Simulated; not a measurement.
## Run report: K2Se5, single-point calculation (part 1 of 2)

System: K2Se5 (P2₁2₁2₁, 28 atoms in the cell).
Method: DFT, PBE, plane waves, PAW, no spin polarisation.

The structure derives from a Materials Project entry. Some settings of this run were made unusual or wrong on purpose.

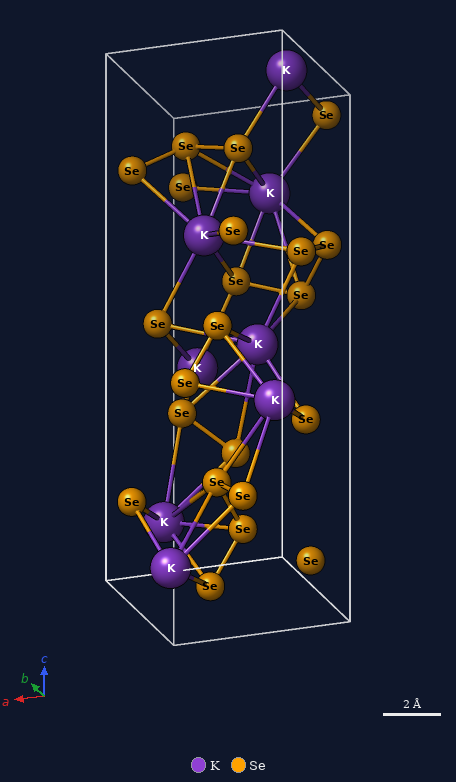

Fig. 1: The structure (ball-and-stick view of the cell of the calculation, seen at an oblique angle).

The input
```yaml
crystal:
  lattice:
    - [6.7124860686, 0.0, 0.0]
    - [0.0, 6.8761729147, 0.0]
    - [0.0, 0.0, 20.135913844]
  atoms:
    - { symbol: K, position: [0.8493072946, 0.0450832962, 0.5138167037] }
    - { symbol: K, position: [0.3493072946, 0.4549167038, 0.4861832963] }
    - { symbol: K, position: [0.1506927054, 0.5450832962, 0.9861832963] }
    - { symbol: K, position: [0.6506927054, 0.9549167038, 0.0138167037] }
    - { symbol: K, position: [0.0897583171, 0.8791182103, 0.3165867543] }
    - { symbol: K, position: [0.5897583171, 0.6208817897, 0.6834132457] }
    - { symbol: K, position: [0.9102416829, 0.3791182103, 0.1834132457] }
    - { symbol: K, position: [0.4102416829, 0.1208817897, 0.8165867543] }
    - { symbol: Se, position: [0.4574451777, 0.7764142928, 0.1895984236] }
    - { symbol: Se, position: [0.9574451777, 0.7235857072, 0.8104015764] }
    - { symbol: Se, position: [0.5425548223, 0.2764142928, 0.3104015764] }
    - { symbol: Se, position: [0.0425548223, 0.2235857072, 0.6895984236] }
    - { symbol: Se, position: [0.2313272445, 0.9794191971, 0.1289825681] }
    - { symbol: Se, position: [0.7313272445, 0.5205808029, 0.8710174319] }
    - { symbol: Se, position: [0.7686727555, 0.4794191971, 0.3710174319] }
    - { symbol: Se, position: [0.2686727555, 0.0205808029, 0.6289825681] }
    - { symbol: Se, position: [0.8982091829, 0.8858241003, 0.1589835034] }
    - { symbol: Se, position: [0.3982091829, 0.6141758997, 0.8410164966] }
    - { symbol: Se, position: [0.1017908171, 0.3858241003, 0.3410164966] }
    - { symbol: Se, position: [0.6017908171, 0.1141758997, 0.6589835034] }
    - { symbol: Se, position: [0.0680091559, 0.5424155212, 0.6391338415] }
    - { symbol: Se, position: [0.5680091559, 0.9575844788, 0.3608661585] }
    - { symbol: Se, position: [0.9319908441, 0.0424155212, 0.8608661585] }
    - { symbol: Se, position: [0.4319908441, 0.4575844788, 0.1391338415] }
    - { symbol: Se, position: [0.8833037691, 0.5423547341, 0.5386433535] }
    - { symbol: Se, position: [0.3833037691, 0.9576452659, 0.4613566465] }
    - { symbol: Se, position: [0.1166962309, 0.0423547341, 0.9613566465] }
    - { symbol: Se, position: [0.6166962309, 0.4576452659, 0.0386433535] }
basis:
  ecutwfc: 420
kpoints:
  mp_grid: { grid: [4, 4, 2] }
hamiltonian:
  xc: pbe
scf:
  occupations: { method: gaussian, width: 0.02 }
  convergence: { dr2_threshold: 1.0e-20 }
  max_iter: 100
output:
  forces: true
  eigenvalues: true
  stress: true
```

Hardware: 4 threads of Intel Xeon (Granite Rapids), 192 GiB of memory available, shared host.

Launch command:
```bash
dft run input.yaml --threads 4 --pin off --max-ram 10240MiB --backend cpu --events-out ev --progress --plain --runs-dir out
```

Output
```
Engine: dft, x86_64-unknown-linux-gnu
Pseudopotentials: kind: paw
Pseudopotential: K, paw, valence charge 9, recommended cutoff 420 eV (normal), K.paw
Pseudopotential: Se, paw, valence charge 16, recommended cutoff 420 eV (normal), Se.paw
Functional definition: PBE
  parameter kappa = 0.804
  parameter beta = 0.06672455060314922
  exchange = pbe_x(kappa = kappa, mu = beta*pi^2/3)
  correlation = pbe_c(beta = beta)
Crystal: 28 atoms, lattice volume = 929.398 Å³
Basis set: ecut = 420 eV, 18151 PW (Γ), exchange–correlation on 90×96×270 points (8 copies of the dense FFT grid, shifted against one another)
Bands: 236, of which v1, the nominal top of the filled ones, is band 196 counted from 1 (195 counted from 0)
Symmetry: 4 space group operations
Space group: P212121 (ITA 19), of the structure as read, at distance tolerance 9.8e-5 Å
k-points: 18 of 32
Non-local potential: K, projectors of the file, l = 0: 3, l = 1: 2, l = 2: 2
Non-local potential: Se, projectors of the file, l = 0: 2, l = 1: 2, l = 2: 3, l = 3: 1
PAW form: soft (Blöchl's): semilocal exchange-correlation on the pseudo side does not see the compensation charge
PAW one-centre angular grid: K, 110 points (default); XC on 64 Gauss nodes
PAW one-centre angular grid: Se, 590 points (default); XC on 64 Gauss nodes
Initial density: superposition of atomic densities (neutral atoms: chi_scale 0, normalization atom), corrected by the library's trained network
Initial wavefunctions: pseudopotential atomic-orbital guess
Functional: x = pbe(κ = 0.804, μ = 0.2195149727645171), c = pbe(β = 0.06672455060314922)
SCF iter   1: F=—  HF=-121700.225618 eV  |F-HF|=—  |Δ(HF+E_count)|=         —  Δρ=1.75e-3  dr2=3.47e-2  ethr=1.77e-3  ⟨swp⟩=6.0  Hψ=15880  notcnv=0  defer=188
preconditioner: auto → Resta (q_TF=auto, 2.363 Å⁻¹)  ε∞=2.9  [insulator: Δε(μ)=0.955 eV  Ē_g=11.802 eV  σ=0.020 eV  W_gap=1.00  n_scr=210 (ndim 8)  ℏωp=16.2 eV  f_vac=0.167  D(μ)=0.00/eV (n_scr^D=0)  ε∞_Penn≈2.9]
SCF iter   2: F=—  HF=-121700.221553 eV  |F-HF|=—  |Δ(HF+E_count)|=   4.07e-3  Δρ=9.03e-4  dr2=7.99e-3  ethr=8.86e-6  ⟨swp⟩=2.0  Hψ=8546  notcnv=0  defer=597
SCF iter   3: F=—  HF=-121700.223580 eV  |F-HF|=—  |Δ(HF+E_count)|=   2.03e-3  Δρ=2.96e-4  dr2=2.15e-3  ethr=2.04e-6  ⟨swp⟩=2.0  Hψ=7302  notcnv=0  defer=435
automatic band count: iteration 3 solves 227 bands in place of 236: the levels show a gap, and the empty bands left out lie too high to hold charge; the band table lists the bands solved (type scf.n_extra_bands for more)
SCF iter   4: F=—  HF=-121700.223613 eV  |F-HF|=—  |Δ(HF+E_count)|=   3.25e-5  Δρ=1.09e-4  dr2=1.91e-4  ethr=5.47e-7  ⟨swp⟩=2.0  Hψ=7179  notcnv=0  defer=435
SCF iter   5: F=—  HF=-121700.223751 eV  |F-HF|=—  |Δ(HF+E_count)|=   1.38e-4  Δρ=5.06e-5  dr2=5.58e-5  ethr=4.87e-8  ⟨swp⟩=2.0  Hψ=7035  notcnv=0  defer=435
SCF iter   6: F=—  HF=-121700.223675 eV  |F-HF|=—  |Δ(HF+E_count)|=   7.59e-5  Δρ=1.88e-5  dr2=5.15e-6  ethr=1.42e-8  ⟨swp⟩=2.0  Hψ=7106  notcnv=0  defer=435
SCF iter   7: F=—  HF=-121700.223655 eV  |F-HF|=—  |Δ(HF+E_count)|=   2.00e-5  Δρ=7.26e-6  dr2=9.24e-7  ethr=1.31e-9  ⟨swp⟩=2.0  Hψ=7034  notcnv=0  defer=435
SCF iter   8: F=—  HF=-121700.223655 eV  |F-HF|=—  |Δ(HF+E_count)|=   2.97e-7  Δρ=2.87e-6  dr2=1.04e-7  ethr=2.36e-10  ⟨swp⟩=2.0  Hψ=7179  notcnv=0  defer=435
SCF iter   9: F=—  HF=-121700.223655 eV  |F-HF|=—  |Δ(HF+E_count)|=   1.46e-7  Δρ=8.49e-7  dr2=1.05e-8  ethr=2.65e-11  ⟨swp⟩=2.0  Hψ=6819  notcnv=0  defer=435
SCF iter  10: F=—  HF=-121700.223655 eV  |F-HF|=—  |Δ(HF+E_count)|=   1.70e-8  Δρ=2.79e-7  dr2=1.14e-9  ethr=2.68e-12  ⟨swp⟩=2.0  Hψ=6836  notcnv=0  defer=435
SCF iter  11: F=—  HF=-121700.223655 eV  |F-HF|=—  |Δ(HF+E_count)|=   1.60e-9  Δρ=1.14e-7  dr2=2.19e-10  ethr=2.90e-13 (applied; sched 1.00e-12)  ⟨swp⟩=2.0  Hψ=7035  notcnv=0  defer=435
SCF iter  12: F=—  HF=-121700.223655 eV  |F-HF|=—  |Δ(HF+E_count)|=  8.73e-11  Δρ=4.24e-8  dr2=2.41e-11  ethr=5.58e-14 (applied; sched 1.00e-12)  ⟨swp⟩=2.0  Hψ=7035  notcnv=0  defer=435
SCF iter  13: F=—  HF=-121700.223655 eV  |F-HF|=—  |Δ(HF+E_count)|=    0.00e0  Δρ=1.51e-8  dr2=4.78e-12  ethr=6.15e-15 (applied; sched 1.00e-12)  ⟨swp⟩=2.0  Hψ=7179  notcnv=0  defer=435
SCF iter  14: F=—  HF=-121700.223655 eV  |F-HF|=—  |Δ(HF+E_count)|=    0.00e0  Δρ=8.84e-9  dr2=2.11e-12  ethr=1.22e-15 (applied; sched 1.00e-12)  ⟨swp⟩=2.0  Hψ=7179  notcnv=0  defer=435
SCF iter  15: F=—  HF=-121700.223655 eV  |F-HF|=—  |Δ(HF+E_count)|=  2.91e-11  Δρ=2.75e-9  dr2=1.17e-13  ethr=5.39e-16 (applied; sched 1.00e-12)  ⟨swp⟩=2.0  Hψ=4443  notcnv=0  defer=435
SCF iter  16: F=—  HF=-121700.223655 eV  |F-HF|=—  |Δ(HF+E_count)|=  2.91e-11  Δρ=1.05e-9  dr2=1.94e-14  ethr=2.99e-17 (applied; sched 1.00e-12)  ⟨swp⟩=2.0  Hψ=7179  notcnv=0  defer=435
SCF iter  17: F=—  HF=-121700.223655 eV  |F-HF|=—  |Δ(HF+E_count)|=  5.82e-11  Δρ=4.17e-10  dr2=3.21e-15  ethr=4.94e-18 (applied; sched 1.00e-12)  ⟨swp⟩=2.0  Hψ=6819  notcnv=0  defer=435
SCF iter  18: F=—  HF=-121700.223655 eV  |F-HF|=—  |Δ(HF+E_count)|=  2.91e-11  Δρ=1.81e-10  dr2=4.76e-16  ethr=9.19e-19 (applied; sched 1.00e-12)  ⟨swp⟩=2.0  Hψ=7179  notcnv=0  defer=435
SCF iter  19: F=—  HF=-121700.223655 eV  |F-HF|=—  |Δ(HF+E_count)|=  2.91e-11  Δρ=7.24e-11  dr2=7.07e-17  ethr=9.19e-19 (applied; sched 1.00e-12)  ⟨swp⟩=2.0  Hψ=4391  notcnv=0  defer=435
SCF iter  20: F=—  HF=-121700.223655 eV  |F-HF|=—  |Δ(HF+E_count)|=  1.46e-11  Δρ=2.65e-11  dr2=1.07e-17  ethr=9.19e-19 (applied; sched 1.00e-12)  ⟨swp⟩=1.0  Hψ=3651  notcnv=0  defer=435
SCF iter  21: F=—  HF=-121700.223655 eV  |F-HF|=—  |Δ(HF+E_count)|=  1.46e-11  Δρ=1.23e-11  dr2=2.76e-18  ethr=9.19e-19 (applied; sched 1.00e-12)  ⟨swp⟩=1.0  Hψ=3651  notcnv=0  defer=435
SCF iter  22: F=—  HF=-121700.223655 eV  |F-HF|=—  |Δ(HF+E_count)|=  2.91e-11  Δρ=5.02e-12  dr2=3.77e-19  ethr=9.19e-19 (applied; sched 1.00e-12)  ⟨swp⟩=1.0  Hψ=3651  notcnv=0  defer=435
SCF iter  23: F=—  HF=-121700.223655 eV  |F-HF|=—  |Δ(HF+E_count)|=  4.37e-11  Δρ=1.89e-12  dr2=9.42e-20  ethr=9.19e-19 (applied; sched 1.00e-12)  ⟨swp⟩=1.0  Hψ=3651  notcnv=0  defer=435
SCF iter  24: F=—  HF=-121700.223655 eV  |F-HF|=—  |Δ(HF+E_count)|=  4.37e-11  Δρ=6.91e-13  dr2=1.00e-20  ethr=1.00e-12  ⟨swp⟩=7.7  Hψ=12286  notcnv=0
SCF iter  25: F=-121700.223655 eV  HF=-121700.223655 eV  |F-HF|=1.46e-11  |Δ(HF+E_count)|=  2.91e-11  Δρ=2.19e-13  dr2=7.34e-22  ethr=1.00e-12  ⟨swp⟩=1.0  Hψ=4158  notcnv=0
SCF 1 converged in 25 iterations: F = -121700.223655 eV  dr2 = 7.34e-22
  greatest PAW one-centre occupation: 1.000 electrons in one spin orbital (limit 2), on the Se atom at site 11 (counted from 0), in its partial waves of l = 2
```

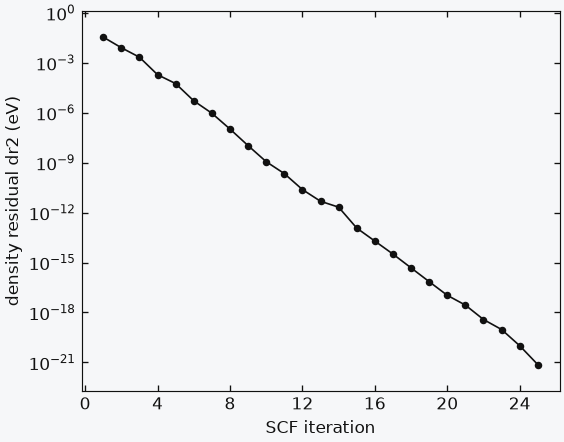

Fig. 2: Convergence of the self-consistent field: density residual dr2 against the SCF iteration. The residual falls at every step.

```
SCF converged after 25 iterations
Free energy (F): -121700.223655 eV
Harris-Foulkes:  -121700.223655 eV  (|F-HF|=1.46e-11)
Internal energy: -121700.223655 eV  (E = F + TS)
E sigma→0 (E₀):  -121700.223655 eV
Fermi energy:    5.082305 eV
--- Per-component energies (eV) ---
  E_band       = -9525.101987
  E_kinetic    = 4383.683999
  E_local      = -63886.495671  (includes V_loc(G=0)·N_el)
  E_nonlocal   = -11797.077029
  E_hartree    = 30458.718100
  E_xc         = -3157.839540
  E_vxc        = -3271.279239  (∫ρ·V_xc dr)
  E_paw        = -44490.217237  (= ΣΔE_a)
  E_vpaw       = 4128.641692  (= ΣTr[D̂ρ^β])
  E_aug_tail   = -0.011940  (compensation charges beyond the density's cutoff)
  E_ewald      = -33210.984338
  E_smearing   = -0.000000  (= −TS)
  E_closure    = -0.000000  (closes the sum)
  Σ components = -121700.223655   (vs F -121700.223655, Δ=0.00e0)
--- Forces (eV/Å), atoms counted from 1 ---
  atom   1  K     -0.00163033     0.00401810     0.00474629
  atom   2  K     -0.00163033    -0.00401810    -0.00474629
  atom   3  K      0.00163033     0.00401810    -0.00474629
  atom   4  K      0.00163033    -0.00401810     0.00474629
  atom   5  K      0.00074365    -0.00005519    -0.00203437
  atom   6  K      0.00074365     0.00005519     0.00203437
  atom   7  K     -0.00074365    -0.00005519     0.00203437
  atom   8  K     -0.00074365     0.00005519    -0.00203437
  atom   9  Se     0.00054411    -0.00139182    -0.00352988
  atom  10  Se     0.00054411     0.00139182     0.00352988
  atom  11  Se    -0.00054411    -0.00139182     0.00352988
  atom  12  Se    -0.00054411     0.00139182    -0.00352988
  atom  13  Se     0.00576454    -0.00208274     0.00100831
  atom  14  Se     0.00576454     0.00208274    -0.00100831
  atom  15  Se    -0.00576454    -0.00208274    -0.00100831
  atom  16  Se    -0.00576454     0.00208274     0.00100831
  atom  17  Se    -0.00596642    -0.00020639    -0.00700379
  atom  18  Se    -0.00596642     0.00020639     0.00700379
  atom  19  Se     0.00596642    -0.00020639     0.00700379
  atom  20  Se     0.00596642     0.00020639    -0.00700379
  atom  21  Se     0.00226125    -0.00423324    -0.00008854
  atom  22  Se     0.00226125     0.00423324     0.00008854
  atom  23  Se    -0.00226125    -0.00423324     0.00008854
  atom  24  Se    -0.00226125     0.00423324    -0.00008854
  atom  25  Se    -0.00049419    -0.00360185    -0.00127659
  atom  26  Se    -0.00049419     0.00360185     0.00127659
  atom  27  Se     0.00049419    -0.00360185     0.00127659
  atom  28  Se     0.00049419     0.00360185    -0.00127659
  max |Σ_I F_I| component: 1.84e-18 eV/Å
--- Stress (GPa, compression-positive) ---
       -0.003645       0.000000       0.000000
        0.000000      -0.002595       0.000000
        0.000000       0.000000       0.029811
  P = ⅓ Tr σ = 0.0079 GPa (0.079 kbar)
--- Band table (eV; the first three rows and the last of 18) ---
```

Time and hardware: the run behind this (28 atoms in its input) needed 1.9 min of wall time on 4 threads of Intel Xeon 6975P-C (Granite Rapids). The machine was shared, so the time is rough. The program was a development build.
